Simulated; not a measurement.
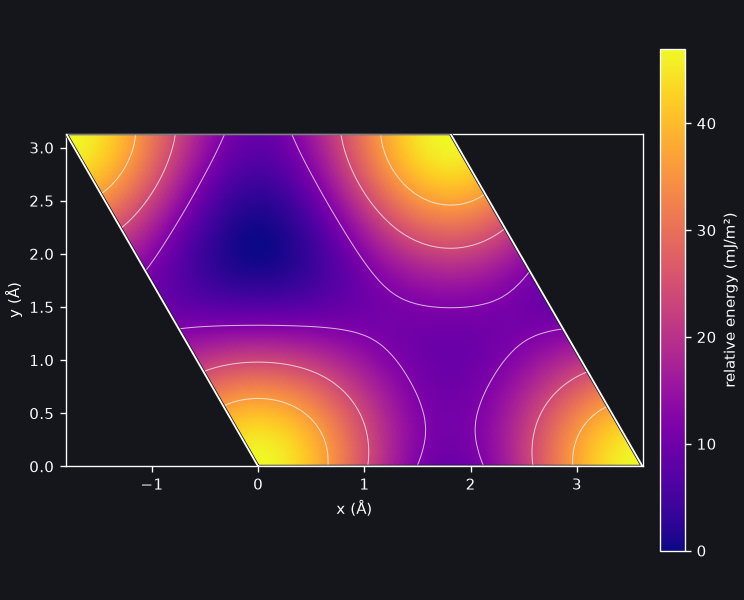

A bilayer of two HfS₂ sheets (1T type) (6 atoms in the cell). The upper layer of a bilayer is slid over the lower one; relaxed at each slide: nothing; the origin of the map has S4 above S3; the distance between the facing planes is held at 3.44 Å. Places are given modulo a cell vector. The map is drawn in real space over the plane of the slide. Grid: 6 × 6 points; 10 points were computed and 26 follow by symmetry. Energies: mJ/m², counted from the lowest grid point. At a held distance the lowest stacking need not be the one that binds best once the distance relaxes. Level of theory: DFT PBE+D3(BJ), scalar-relativistic, plane waves, PAW. Settings: cutoff 420 eV, k-mesh 9×9×1, gaussian smearing 0.05 eV, no spin polarisation.

The picture shows a smooth colour map with a few white contour lines, the outline of one cell of the plane. Between grid points the surface is interpolated.

The lowest grid point is at (2/6, 4/6) of the cell vectors. The highest grid point, (0/6, 0/6) of the cell vectors, lies 46.9 mJ/m² above the lowest. Facing atoms of the upper layer at the lowest point: S above S of a deeper plane, the Hf behind them above Hf; at the highest: S above S, the Hf behind them above S.

The scan is repeated with another setting: the distance between the facing planes is held at 3.64 Å; all else is set up alike.

How does the landscape change?

Answer. The lowest place stays at (2/6, 4/6) of the cell vectors. The span from the lowest to the highest grid point shrinks from 46.9 to 23.2 mJ/m². Further apart, the short-range repulsion between facing atoms, which depends on the stacking, fades. In the new map: facing atoms of the upper layer at the lowest point: S above S of a deeper plane, the Hf behind them above Hf; at the highest: S above S, the Hf behind them above S.

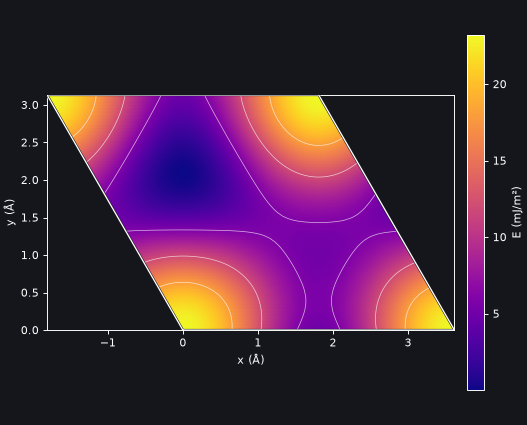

The map after the change, on a colour scale of its own. The picture shows a smooth colour map with a few white contour lines, the outline of one cell of the plane. Between grid points the surface is interpolated.

PAW datasets: the set soft_1.

Cost: of two timed runs behind this (inputs of 6 atoms), the shorter took 6.4 min of wall time and the longer 6.8 min, on one thread of Arm Neoverse V1 or Intel Xeon Platinum 8259CL (Skylake/Cascade Lake). Launch command: `dft run input.yaml --threads 1 --pin off --max-ram 3072MiB --backend cpu --events-out ev --progress --plain --runs-dir out`. The hosts were shared, and the program was a development build.
